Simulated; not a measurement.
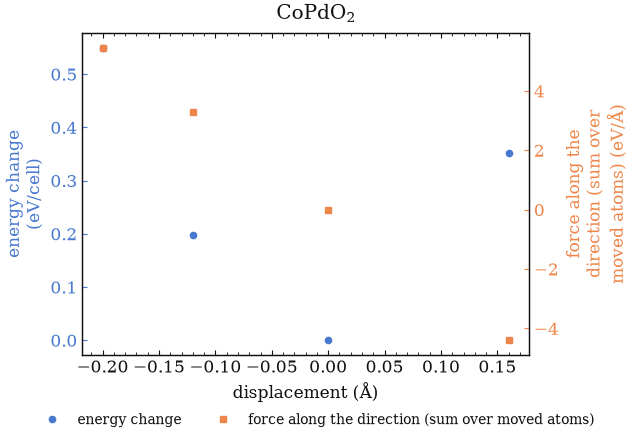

The plot gives the computed energy change and force along the direction (sum over moved atoms) against displacement for CoPdO₂, space group R-3m (No. 166).

Starting cell:
```
CELL_PARAMETERS angstrom
1.40747 0.81260 5.87416
-1.40747 0.81260 5.87416
0.00000 -1.62520 5.87416
ATOMIC_POSITIONS crystal
Co 0.50000 0.50000 0.50000
Pd 0.00000 0.00000 0.00000
O 0.11257 0.11257 0.11257
O 0.88743 0.88743 0.88743
```

How it was computed, with an electronic-structure code: one atom of a crystal moved along a line, all else fixed, by plane-wave density functional theory with PAW datasets, free energies less that of the undisturbed cell; scalar-relativistic. Level: PBEsol, no spin polarisation.

- wave cutoff: 420 eV
- k mesh: 18×18×18
- occupations: Gaussian
- smearing width: 0.15 eV
- k shift: (0, 0, 0) (mesh steps)
- start: relaxed
- moved atom: 1
- direction: (0.5774, 0.5774, 0.5774) (Cartesian unit vector)

Is the given structure stable along this path?

Yes: the energy rises on both sides of the starting structure, which is therefore a minimum along this path.

How does the force along the direction (sum over moved atoms) vary with displacement?

It falls from 5.47 eV/Å at displacement −0.20 Å to −4.40 eV/Å at 0.16 Å, and changes sign near 0.00 Å.

Caveats: no spin polarisation, a magnetic state may lie lower.

Run times: 4 of the runs behind this (PBEsol single point; inputs of 4 atoms) needed 21 s to 2.6 min of wall time each, on one thread of Intel Xeon 6975P-C (Granite Rapids). Launch command: `dft run input.yaml --threads 1 --pin off --max-ram 2560MiB --backend cpu --events-out ev --progress --plain --runs-dir out`. The hosts were shared, so the times are rough. The program was a development build.
